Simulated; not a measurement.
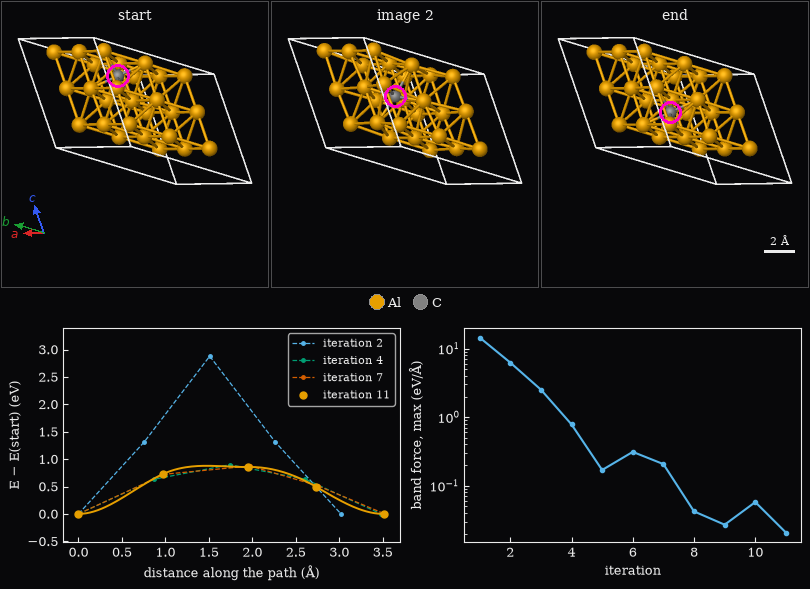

NEB run on a defect cell of composition Al$_{27}$C (28 atoms in the cell). Images are numbered from 0 (start) to 4 (end). The plot follows the band through its iterations. A ball-and-stick model of the reduced simulation cell (origin moved), seen from a free direction. The moving atom is ringed, with any periodic copies. Lengths and directions refer to the drawn axes. Bonds to atoms that aren't drawn are left out.

The calculation used DFT PBE, scalar-relativistic, plane waves, PAW. Set-up: plane-wave cutoff 420 eV; k-point mesh 3 × 3 × 3; Gaussian smearing 0.1 eV; 3 movable images; climbing image.

Question: How did the profile develop, and is the result final?

Answer: The run is converged, with reservations. The band converged in 11 iterations. The largest component of the band force went from 14 to 0.021 eV/Å. The climbing image converged on the top of the path. Its curvatures weren't checked. The first iteration put the highest image at 7.40 eV. The barrier is about 0.86 eV in both directions, with image 2 at the top; the ends have the same energy.

Cost: 7.1 min on 4 threads of Arm Neoverse V1, on a shared host, peak memory 2.3 GiB.
